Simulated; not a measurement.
# SiNi₂O₄: what the fields show

SiNi₂O₄, 56 atoms, a = 8.21 Å, b = 8.21 Å, c = 8.21 Å, α = 90.00°, β = 90.00°, γ = 90.00°.

Space group Fd-3m; computed pressure about −14 GPa in this cell; computed without spin polarisation.

Method: DFT, PAW plane waves, r2SCAN.

Core electrons are frozen (PAW), and the valence fields are smoothed inside the atomic spheres.

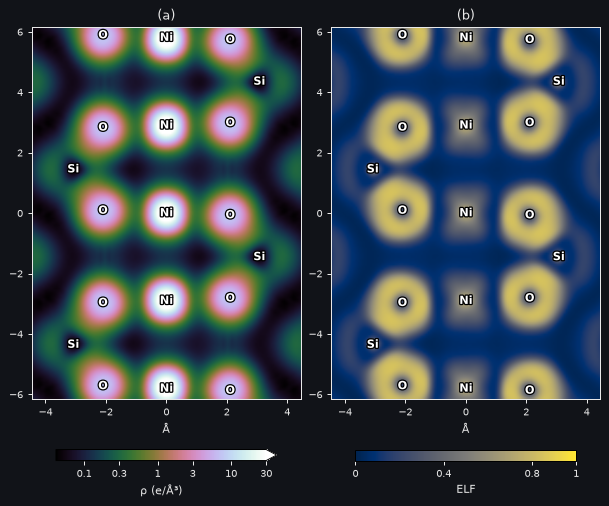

Figure 1. (a) valence electron density; (b) electron localisation function on the (011) plane of the conventional cell.

> What do the fields say about this system?

Atoms in the plane: Ni, Si and O.
Si–O (1.68 Å): ρ is about 1.1 e/Å³ halfway; the ELF peaks at about 0.85 between the atoms.
Ni–O (2.11 Å): the density is about 0.43 e/Å³ at the midpoint; the ELF peaks at about 0.85 in the valence shell of O, 0.6 Å from its nucleus, and is about 0.15 at the midpoint (no shared electron pair shows on this line).
Between the atoms the lowest density in this plane is 0.04 e/Å³.
The features right at Ni lie inside the PAW spheres, where the map follows smoothed inner orbitals and isn't to be read closely.

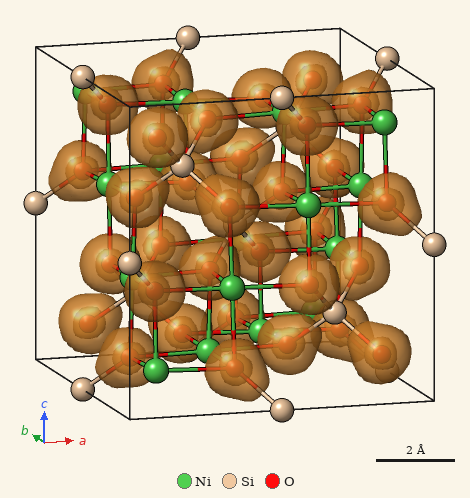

Figure 2. Isosurface of the ELF at 0.75 (orange), seen slightly off an axis. Only the valence region is drawn (cores and ρ < 0.01 e/Å³ removed). Sticks mark near contacts.

> Identify the bonds, lone pairs and shells in this picture.

The surface consists of 32 regions on O in which the atom's valence shell and bonds are merged, counted in one cell of 56 atoms. Regions shared between cells count once.

> Which way does charge flow, and how much by Bader's partition?

Electrons move from Ni and Si towards O. Bader charges: Ni +1.19, Si +3.25 and O −1.41 e.

> Metal or insulator at this level of theory?

It has no gap at the Fermi level in this calculation; for some compounds with open d or f shells that is a failure of the functional, or of the magnetic order tried, and not a property.

Cost: the run behind this (14 atoms in its input) needed 2.2 min of wall time on one thread (processor not recorded). Command: `dft run input.yaml --threads 1 --pin off --max-ram 2560MiB --backend cpu --events-out ev --progress --plain --runs-dir out`. The program was a development build.
